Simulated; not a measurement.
# Geometry relaxation of CaSe

- system: CaSe (4 atoms in the cell)
- method: DFT, PBEsol, paw_fr, spin-orbit coupling

The structure was made by swapping elements on the sites of another compound; it need not be a known phase. The run did not end well.

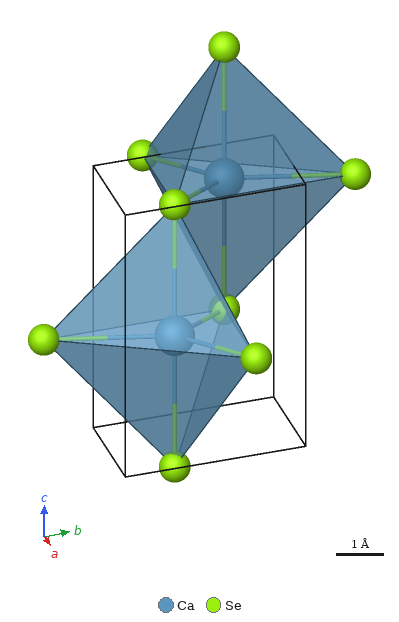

*The structure as given in the input (polyhedral view of the cell of the calculation, seen at an oblique angle; polyhedra are completed across the faces of the cell).*

Outcome

| quantity | value |
| --- | --- |
| outcome | stopped at the time limit |
| space group (tolerance 0.01 Å) | P6₃/mmc (194) |
| hardware | 1 thread of Arm Neoverse V2, 24 GiB of memory available, shared host |
| wall time | 1.7 min |
| peak memory | 0.76 GiB |

What went wrong

Settings noted for this run: hamiltonian.pseudopotentials set to {"kind": "paw_fr"}; magnetization set to {"noncollinear": true, "spin_orbit": true}. The run was cut off by its time limit, so the output is incomplete.

The input
```yaml
crystal:
  lattice:
    - [4.9611864757, 0.0, 0.0]
    - [-2.4805932378, 4.2965135209, 0.0]
    - [0.0, 0.0, 5.808896326]
  atoms:
    - { symbol: Ca, position: [0.6666666667, 0.3333333333, 0.437566489] }
    - { symbol: Ca, position: [0.3333333333, 0.6666666667, 0.937566489] }
    - { symbol: Se, position: [0.3333333333, 0.6666666667, 0.437432511] }
    - { symbol: Se, position: [0.6666666667, 0.3333333333, 0.937432511] }
basis:
  ecutwfc: 420
kpoints:
  mp_grid: { grid: [6, 6, 6] }
hamiltonian:
  xc: pbesol
  pseudopotentials: { kind: paw_fr }
scf:
  occupations: { method: gaussian, width: 0.02 }
output:
  forces: true
  eigenvalues: true
  stress: true
relax:
  adjacent_minimum: "off"
  f_tol: 0.01
  max_steps: 60
  cell: { stress_tol: 0.1 }
magnetization:
  noncollinear: true
  spin_orbit: true
```

Launched with:
```bash
dft run input.yaml --threads 1 --pin off --max-ram 2560MiB --backend cpu --events-out ev --progress --plain --runs-dir out
```

Output
```
Engine: dft, aarch64-unknown-linux-gnu
Pseudopotentials: kind: paw_fr
Pseudopotential: Ca, paw_fr, valence charge 10, recommended cutoff 420 eV (normal), Ca.paw#standard-fr
Pseudopotential: Se, paw_fr, valence charge 16, recommended cutoff 420 eV (normal), Se.paw#standard-fr
Functional definition: PBEsol
  exchange = pbesol_x
  correlation = pbesol_c
non-collinear run that drives no moment, with spin-orbit: no starting moment large enough to seed its density (crystal.atoms[].spin), no starting occupations that ask for one, no magnetisation constraint and no magnetic field, so the semilocal B_xc is pinned to zero
Crystal: 4 atoms, lattice volume = 123.821 Å³
Basis set: ecut = 420 eV, 2437 PW (Γ), exchange–correlation on 72×72×80 points (8 copies of the dense FFT grid, shifted against one another)
Bands: 64, of which v1, the nominal top of the filled ones, is band 52 counted from 1 (51 counted from 0)
Symmetry: 12 space group operations + 12 with time reversal
Magnetic group: BNS 186.204 (UNI 1434), of the structure as read, at distance tolerance 5.0e-5 Å
k-points: 28 of 216 (time reversal used)
Projection manifold: j_resolved (fully-relativistic pseudo-atomic orbitals)
Non-local potential: Ca, projectors of the file, l = 0: 3, l = 1: 4, l = 2: 4
Non-local potential: Se, projectors of the file, l = 0: 2, l = 1: 4, l = 2: 6, l = 3: 2
PAW form: soft (Blöchl's): semilocal exchange-correlation on the pseudo side does not see the compensation charge
PAW frozen core: Ca, regenerated for the run's functional, and the local potential with it (the file was generated under x = pbe(κ = 0.804, μ = 0.2195149727645171), c = pbe(β = 0.06672455060314922))
PAW frozen core: Se, regenerated for the run's functional, and the local potential with it (the file was generated under x = pbe(κ = 0.804, μ = 0.2195149727645171), c = pbe(β = 0.06672455060314922))
PAW one-centre angular grid: Ca, 110 points (default); XC on 64 Gauss nodes
PAW one-centre angular grid: Se, 590 points (default); XC on 96 Gauss nodes
Initial density: superposition of atomic densities (chi_scale 0.1, normalization cell, long waves kept (reshape's long-wave potential 0.00 eV rms))
Initial wavefunctions: pseudopotential atomic-orbital guess
Functional: x = pbesol(κ = 0.804, μ = 0.12345679012345678), c = pbesol(β = 0.046)
SCF iter   1: F=—  HF=-14446.373738 eV  |F-HF|=—  |Δ(HF+E_count)|=         —  Δρ=5.74e-2  dr2=7.01e0  dr2_m=0.00e0 (ungated)  ethr=3.10e-3  |M|=0.00e0 ∫|m|=0.00e0 μB  |m|>n=0.0e0 m-floor=0.0e0 τ_xc=0.0e0  β_m=0.30  ⟨swp⟩=10.5  Hψ=10334  notcnv=0  defer=1
preconditioner: auto → Resta (q_TF=auto, 2.361 Å⁻¹)  ε∞=5.0  [insulator: Δε(μ)=0.895 eV  Ē_g=6.696 eV  σ=0.020 eV  W_gap=1.00  n_scr=22 (ndim 8)  ℏωp=13.3 eV  f_vac=0.042  D(μ)=0.00/eV (n_scr^D=0)  ε∞_Penn≈5.0]
spin=Noncollinear: Resta preconditioning applied to the charge; magnetization (m_x, m_y, m_z) channels mix plain (no charge-response kernel on spin).
SCF iter   2: F=—  HF=-14444.774264 eV  |F-HF|=—  |Δ(HF+E_count)|=    1.60e0  Δρ=3.35e-2  dr2=2.37e0  dr2_m=0.00e0 (ungated)  ethr=3.10e-3  |M|=0.00e0 ∫|m|=0.00e0 μB  |m|>n=0.0e0 m-floor=0.0e0 τ_xc=0.0e0  β_m=0.48  ⟨swp⟩=3.1  Hψ=3371  notcnv=0  defer=180
SCF iter   3: F=—  HF=-14443.928881 eV  |F-HF|=—  |Δ(HF+E_count)|=   8.45e-1  Δρ=1.14e-2  dr2=2.81e-1  dr2_m=0.00e0 (ungated)  ethr=3.10e-3  |M|=0.00e0 ∫|m|=0.00e0 μB  |m|>n=0.0e0 m-floor=0.0e0 τ_xc=0.0e0  β_m=0.69  ⟨swp⟩=4.0  Hψ=3162  notcnv=0  defer=186
SCF iter   4: F=—  HF=-14443.848197 eV  |F-HF|=—  |Δ(HF+E_count)|=   8.07e-2  Δρ=3.66e-3  dr2=3.73e-2  dr2_m=0.00e0 (ungated)  ethr=5.40e-4  |M|=0.00e0 ∫|m|=0.00e0 μB  |m|>n=0.0e0 m-floor=0.0e0 τ_xc=0.0e0  β_m=0.75  ⟨swp⟩=4.0  Hψ=3173  notcnv=0  defer=190
SCF iter   5: F=—  HF=-14443.845287 eV  |F-HF|=—  |Δ(HF+E_count)|=   2.91e-3  Δρ=1.33e-3  dr2=3.97e-3  dr2_m=0.00e0 (ungated)  ethr=7.18e-5  |M|=0.00e0 ∫|m|=0.00e0 μB  |m|>n=0.0e0 m-floor=0.0e0 τ_xc=0.0e0  β_m=0.88  ⟨swp⟩=3.0  Hψ=2666  notcnv=0  defer=188
SCF iter   6: F=—  HF=-14443.847810 eV  |F-HF|=—  |Δ(HF+E_count)|=   2.52e-3  Δρ=5.44e-4  dr2=5.67e-4  dr2_m=0.00e0 (ungated)  ethr=7.63e-6  |M|=0.00e0 ∫|m|=0.00e0 μB  |m|>n=0.0e0 m-floor=0.0e0 τ_xc=0.0e0  β_m=0.92  ⟨swp⟩=3.1  Hψ=3344  notcnv=0  defer=188
SCF iter   7: F=—  HF=-14443.848131 eV  |F-HF|=—  |Δ(HF+E_count)|=   3.22e-4  Δρ=9.89e-5  dr2=1.82e-5  dr2_m=0.00e0 (ungated)  ethr=1.09e-6  |M|=0.00e0 ∫|m|=0.00e0 μB  |m|>n=0.0e0 m-floor=0.0e0 τ_xc=0.0e0  β_m=0.96  ⟨swp⟩=2.0  Hψ=3224  notcnv=0  defer=188
SCF iter   8: F=—  HF=-14443.848131 eV  |F-HF|=—  |Δ(HF+E_count)|=   1.08e-7  Δρ=1.97e-5  dr2=5.93e-7  dr2_m=0.00e0 (ungated)  ethr=3.50e-8  |M|=0.00e0 ∫|m|=0.00e0 μB  |m|>n=0.0e0 m-floor=0.0e0 τ_xc=0.0e0  β_m=0.98  ⟨swp⟩=2.0  Hψ=2212  notcnv=0  defer=188
SCF iter   9: F=-14443.848133 eV  HF=-14443.848133 eV  |F-HF|=3.84e-8  |Δ(HF+E_count)|=   1.77e-6  Δρ=4.02e-6  dr2=2.30e-8  dr2_m=0.00e0 (ungated)  ethr=1.92e-10  |M|=0.00e0 ∫|m|=0.00e0 μB  |m|>n=0.0e0 m-floor=0.0e0 τ_xc=0.0e0  ⟨swp⟩=14.4  Hψ=9070  notcnv=0
SCF 1 converged in 9 iterations: F = -14443.848133 eV  dr2 = 2.30e-8
  greatest PAW one-centre occupation: 0.999 electrons in one spin orbital (limit 2), on the Se atom at site 2 (counted from 0), in its partial waves of l = 2
relax step   1: F+E_penalty+E_count = -14443.84813308 eV  Δ(F+E_penalty+E_count) = +0.000e0 eV  max|allowed force component| = 2.710e-3 eV/Å  Δτ_max = 0.0000 Å  P = +0.003 GPa  Ω = 123.821 Å³  (9 SCF iters, dr2 threshold 1.00e-7 eV, accepted)
Projection manifold: j_resolved (fully-relativistic pseudo-atomic orbitals)
Initial density: handed on by an earlier stage of this run
Initial wavefunctions: pseudopotential atomic-orbital guess (no wavefunctions were taken with the density)
iter 1 solved again at ethr=3.36e-7 eV; its pass at ethr=3.10e-3 eV (dr2=1.75e-4 eV) is discarded
SCF iter   1: F=—  HF=-14443.848188 eV  |F-HF|=—  |Δ(HF+E_count)|=         —  Δρ=4.01e-6  dr2=2.20e-8  dr2_m=0.00e0 (ungated)  ethr=3.36e-7  |M|=0.00e0 ∫|m|=0.00e0 μB  |m|>n=0.0e0 m-floor=0.0e0 τ_xc=0.0e0  β_m=0.30  ⟨swp⟩=4.2  Hψ=14286  notcnv=0  defer=4
eigensolver tolerance schedule: the retry pair's looser diagonalisation over-reported the residual by 7939.21 of it (diagonalisation noise at 6.21 of the residual, at the tolerance the schedule requests for it); recorded, not acted on — ethr = c·dr2/N_el stays at c = 1.0e-1
preconditioner: auto → Resta (q_TF=auto, 2.361 Å⁻¹)  ε∞=3.6  [insulator: Δε(μ)=2.291 eV  Ē_g=8.320 eV  σ=0.020 eV  W_gap=1.00  n_scr=22 (ndim 8)  ℏωp=13.3 eV  f_vac=0.163  D(μ)=0.00/eV (n_scr^D=0)  ε∞_Penn≈3.6]
spin=Noncollinear: Resta preconditioning applied to the charge; magnetization (m_x, m_y, m_z) channels mix plain (no charge-response kernel on spin).
SCF iter   2: F=—  HF=-14443.848133 eV  |F-HF|=—  |Δ(HF+E_count)|=   5.51e-5  Δρ=3.12e-6  dr2=1.43e-8  dr2_m=0.00e0 (ungated)  ethr=4.24e-11  |M|=0.00e0 ∫|m|=0.00e0 μB  |m|>n=0.0e0 m-floor=0.0e0 τ_xc=0.0e0  β_m=0.59  ⟨swp⟩=3.0  Hψ=3715  notcnv=0  defer=3
SCF iter   3: F=—  HF=-14443.848133 eV  |F-HF|=—  |Δ(HF+E_count)|=   3.05e-8  Δρ=1.23e-6  dr2=1.71e-9  dr2_m=0.00e0 (ungated)  ethr=2.76e-11  |M|=0.00e0 ∫|m|=0.00e0 μB  |m|>n=0.0e0 m-floor=0.0e0 τ_xc=0.0e0  β_m=0.68  ⟨swp⟩=2.8  Hψ=3223  notcnv=0  defer=4
```

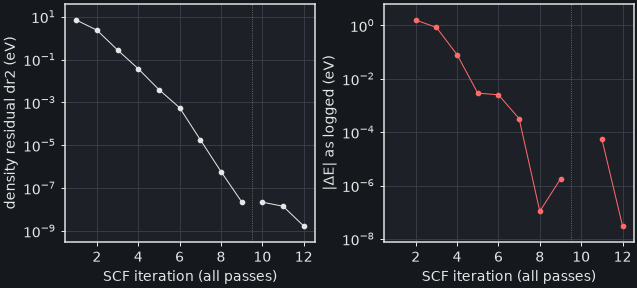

*Convergence of the self-consistent field: density residual dr2 and size of the energy change against the SCF iteration. Dotted lines part the SCF passes that the log prints in full.*

```
Step cancelled. What follows is not a result of the run: it is the report of the last solve that finished, which converged after 9 SCF iterations.
Magnetization: |M| = 0.0000 μB,  M = (+0.0000, +0.0000, +0.0000) μB
Absolute magnetization: 0.0000 μB (∫|m|)
  site 0: m = (+0.0000, +0.0000, +0.0000) μB, |m| = 0.0000 μB  (R = 1.18 Å)
  site 1: m = (+0.0000, +0.0000, +0.0000) μB, |m| = 0.0000 μB  (R = 1.18 Å)
  site 2: m = (+0.0000, +0.0000, +0.0000) μB, |m| = 0.0000 μB  (R = 1.18 Å)
  site 3: m = (+0.0000, +0.0000, +0.0000) μB, |m| = 0.0000 μB  (R = 1.18 Å)
Free energy (F): -14443.848133 eV
Harris-Foulkes:  -14443.848133 eV  (|F-HF|=3.84e-8)
Internal energy: -14443.848133 eV  (E = F + TS)
E sigma→0 (E₀):  -14443.848133 eV
Fermi energy:    6.284565 eV
--- Per-component energies (eV) ---
  E_band       = -1122.924771
  E_kinetic    = 796.807990
  E_local      = -7329.794613  (includes V_loc(G=0)·N_el)
  E_nonlocal   = -1057.733142
  E_hartree    = 3349.852784
  E_xc         = -480.719756
  E_vxc        = -539.988247  (∫ρ·V_xc dr)
  E_paw        = -5408.861933  (= ΣΔE_a)
  E_vpaw       = 308.081370  (= ΣTr[D̂ρ^β])
  E_aug_tail   = -0.001225  (compensation charges beyond the density's cutoff)
  E_ewald      = -4315.660909
  E_core_change = 2.262670  (= ΣΔE_core)
  E_smearing   = -0.000000  (= −TS)
  E_closure    = 0.000000  (closes the sum)
  Σ components = -14443.848133   (vs F -14443.848133, Δ=0.00e0)
--- Forces (eV/Å), atoms counted from 1 ---
  atom   1  Ca     0.00000000     0.00000000    -0.00271183
  atom   2  Ca    -0.00000000    -0.00000000    -0.00271183
  atom   3  Se    -0.00000000    -0.00000000     0.00270797
  atom   4  Se     0.00000000     0.00000000     0.00270797
  max |Σ_I F_I| component: 7.71e-6 eV/Å
--- Stress (GPa, compression-positive) ---
        0.021655       0.000000       0.000000
       -0.000000       0.021655       0.000000
        0.000000       0.000000      -0.033455
  P = ⅓ Tr σ = 0.0033 GPa (0.033 kbar)
--- Band table (eV; the first three rows and the last of 28) ---
  k-point 0: bands = ["-41.3046", "-41.3046", "-41.3045", "-41.3045", "-41.3027", "-41.3027", "-41.3026", "-41.3026", "-40.4115", "-40.4115", "-40.4114", "-40.4114", "-40.4098", "-40.4098", "-40.4097", "-40.4097", "-40.4074", "-40.4074", "-40.4072", "-40.4072", "-34.5009", "-34.5009", "-34.4903", "-34.4903", "-15.8965", "-15.8965", "-15.8490", "-15.8490", "-15.5229", "-15.5229", "-15.5209", "-15.5209", "-15.4863", "-15.4863", "-15.4506", "-15.4506", "-6.5347", "-6.5347", "-6.0047", "-6.0047", "2.8611", "2.8611", "3.4095", "3.4095", "3.5840", "3.5840", "3.8658", "3.8658", "4.0929", "4.0929", "5.1392", "5.1392", "7.5891", "7.5891", "8.5966", "8.5966", "8.6029", "8.6029", "9.4974", "9.4974", "10.0535", "10.0535", "10.4245", "10.4245"]
  k-point 1: bands = ["-41.3046", "-41.3046", "-41.3045", "-41.3045", "-41.3027", "-41.3027", "-41.3026", "-41.3026", "-40.4115", "-40.4115", "-40.4114", "-40.4114", "-40.4097", "-40.4097", "-40.4097", "-40.4097", "-40.4074", "-40.4074", "-40.4073", "-40.4073", "-34.5002", "-34.5002", "-34.4910", "-34.4910", "-15.8939", "-15.8939", "-15.8526", "-15.8526", "-15.5197", "-15.5197", "-15.5186", "-15.5186", "-15.4886", "-15.4886", "-15.4573", "-15.4573", "-6.4770", "-6.4770", "-6.0135", "-6.0135", "2.8091", "2.8091", "3.4205", "3.4205", "3.5969", "3.5969", "3.7960", "3.7960", "4.0288", "4.0288", "4.6129", "4.6129", "7.8360", "7.8360", "8.8092", "8.8092", "8.8177", "8.8177", "9.9736", "9.9736", "10.1352", "10.1352", "10.4971", "10.4971"]
  k-point 2: bands = ["-41.3045", "-41.3045", "-41.3045", "-41.3045", "-41.3027", "-41.3027", "-41.3026", "-41.3026", "-40.4115", "-40.4115", "-40.4114", "-40.4114", "-40.4097", "-40.4097", "-40.4097", "-40.4097", "-40.4074", "-40.4074", "-40.4073", "-40.4073", "-34.4983", "-34.4983", "-34.4930", "-34.4930", "-15.8863", "-15.8863", "-15.8623", "-15.8623", "-15.5122", "-15.5122", "-15.5098", "-15.5098", "-15.4949", "-15.4949", "-15.4740", "-15.4740", "-6.3325", "-6.3325", "-6.0595", "-6.0595", "2.7909", "2.7909", "3.4684", "3.4684", "3.5574", "3.5574", "3.6445", "3.6445", "3.8327", "3.8327", "3.8844", "3.8844", "8.2660", "8.2660", "9.3712", "9.3712", "9.3827", "9.3827", "9.4525", "9.4525", "10.5729", "10.5729", "10.5867", "10.5867"]
  k-point 27: bands = ["-41.3046", "-41.3046", "-41.3045", "-41.3045", "-41.3026", "-41.3026", "-41.3026", "-41.3026", "-40.4115", "-40.4115", "-40.4114", "-40.4114", "-40.4096", "-40.4096", "-40.4096", "-40.4096", "-40.4074", "-40.4074", "-40.4073", "-40.4073", "-34.4950", "-34.4950", "-34.4950", "-34.4950", "-15.8972", "-15.8972", "-15.8826", "-15.8826", "-15.5589", "-15.5589", "-15.5133", "-15.5133", "-15.4928", "-15.4928", "-15.4627", "-15.4627", "-5.9981", "-5.9981", "-5.9934", "-5.9934", "2.3415", "2.3415", "2.4091", "2.4091", "3.3961", "3.3961", "3.5601", "3.5601", "4.1537", "4.1537", "4.2774", "4.2774", "8.4378", "8.4378", "8.4695", "8.4695", "9.9519", "9.9519", "9.9849", "9.9849", "10.3958", "10.3958", "10.4065", "10.4065"]
End of that report.
Error: SIGTERM received: cancelled by the caller after 3 completed SCF iterations
```
